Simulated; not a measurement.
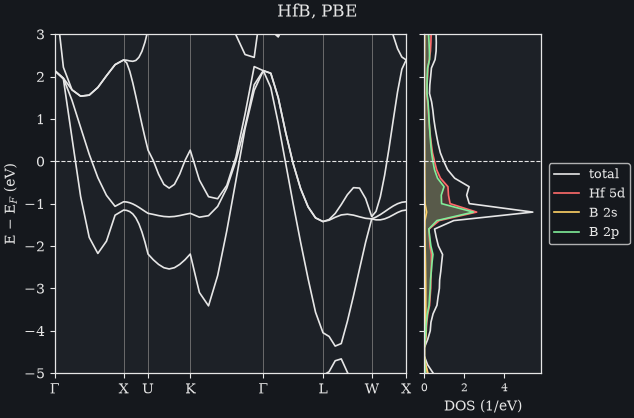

Band structure and density of states. Energies are counted from the Fermi level. The path runs straight from each named point to the next. The partial curves are projected on atomic shells.

System: HfB, space group Fm-3m, 2 atoms in the cell.

```xyz
2
Lattice="0.0000 2.3100 2.3100 2.3100 0.0000 2.3100 2.3100 2.3100 0.0000" Properties=species:S:1:pos:R:3 pbc="T T T"
Hf    2.3100    2.3100    2.3100
B     0.0000    0.0000    0.0000
```

Method: DFT, PBE, all-electron LAPW, scalar-relativistic, no spin polarisation, 15×15×15 k mesh, Fermi-Dirac smearing of 0.05 eV.

Does this material conduct, going by its bands?

A metal: 3 bands cross the Fermi level along this path.

On which lines of the path do bands cross the Fermi level?

Bands cross the Fermi level on Γ–X, U–K, K–Γ, Γ–L and W–X, and not on X–U and L–W.

What is the density of states at the Fermi level?

The density of states at the Fermi level is about 0.98 per eV and cell (mean within 0.25 eV), or 0.49 per atom.

Which states dominate at the Fermi level?

By projected weight, the states within 0.3 eV of the Fermi level are Hf 5d (50 %) and B 2p (45 %).

Where is the tallest peak in the window, and which states make it?

The tallest peak in the window is at −1.2 eV; by projected weight it is Hf 5d (50 %) and B 2p (45 %).

The cell is at 30 GPa in this functional. Spin-orbit coupling is left out, which matters for Hf.

Cost: the run behind this (2 atoms in its input) took 38 s of wall time on one thread (processor not recorded). The program was a development build.
